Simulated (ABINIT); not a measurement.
Run report: Cu, geometry relaxation (part 3 of 3)

The same run, continued: Cu (I4/mmm, 1 atom in the cell); Kohn-Sham DFT of a periodic cell, PBEsol, JTH PAW PBE v2.0, no spin polarisation (ABINIT 10.8.3); cutoff 707.5 eV, 13×13×13 k-mesh, fermi-dirac of 0.05 eV. The structure derives from a Materials Project entry.

Geometry of the input (Å; fractional positions):
```
-1.4428  1.4428  1.3761
1.4428  -1.4428  1.3761
1.4428  1.4428  -1.3761
Cu 0.0000  0.0000  0.0000
```

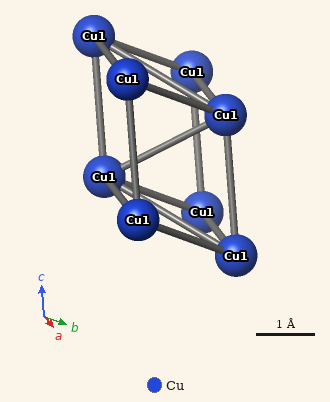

*The geometry at step 3 of the log (ball-and-stick view of the cell of the calculation, seen slightly off an axis; atoms are numbered from 1 in the order of the input).*

Trajectory as extended XYZ (Å, eV, eV/Å), 6 frames, from step=0 to step=5
```
1
Lattice="-1.4428 1.4428 1.3761 1.4428 -1.4428 1.3761 1.4428 1.4428 -1.3761" Properties=species:S:1:pos:R:3:forces:R:3 step=0 energy=-5383.79094
Cu    0.0000    0.0000    0.0000    0.0000   0.0000   0.0000
1
Lattice="-1.4414 1.4414 1.3748 1.4414 -1.4414 1.3748 1.4414 1.4414 -1.3748" Properties=species:S:1:pos:R:3:forces:R:3 step=1 energy=-5383.79109
Cu    0.0000    0.0000    0.0000    0.0000   0.0000   0.0000
1
Lattice="-1.4397 1.4397 1.3737 1.4397 -1.4397 1.3737 1.4397 1.4397 -1.3737" Properties=species:S:1:pos:R:3:forces:R:3 step=2 energy=-5383.79114
Cu    0.0000    0.0000    0.0000    0.0000   0.0000   0.0000
1
Lattice="-1.4397 1.4397 1.3739 1.4397 -1.4397 1.3739 1.4397 1.4397 -1.3739" Properties=species:S:1:pos:R:3:forces:R:3 step=3 energy=-5383.79115
Cu    0.0000    0.0000    0.0000    0.0000   0.0000   0.0000
1
Lattice="-1.4341 1.4341 1.3880 1.4341 -1.4341 1.3880 1.4341 1.4341 -1.3880" Properties=species:S:1:pos:R:3:forces:R:3 step=4 energy=-5383.79105
Cu    0.0000    0.0000    0.0000    0.0000   0.0000   0.0000
1
Lattice="-1.4385 1.4385 1.3758 1.4385 -1.4385 1.3758 1.4385 1.4385 -1.3758" Properties=species:S:1:pos:R:3:forces:R:3 step=5 energy=-5383.79115
Cu    0.0000    0.0000    0.0000    0.0000   0.0000   0.0000
```

Key numbers

| quantity | value |
| --- | --- |
| outcome | converged |
| space group (tolerance 0.01 Å) | I4/mmm (139) |
| electrons treated | 19 |
| free energy | −5383.7911 eV |
| Fermi energy | 7.295 eV |
| gap on the k-point mesh | none (metallic) |
| pressure | 0.02 GPa |
| final volume | 11.39 Å³ |
| largest force (length of the vector) at the end | under 0.001 eV/Å |
| final cell | a = 2.456 Å, b = 2.456 Å, c = 2.456 Å, α = 108.29°, β = 108.29°, γ = 111.86° |
| wall time | 5 min |
| peak memory | 0.18 GiB |

Hardware used: one thread of AMD EPYC 7R43 (Zen 3). The host was shared with other jobs.
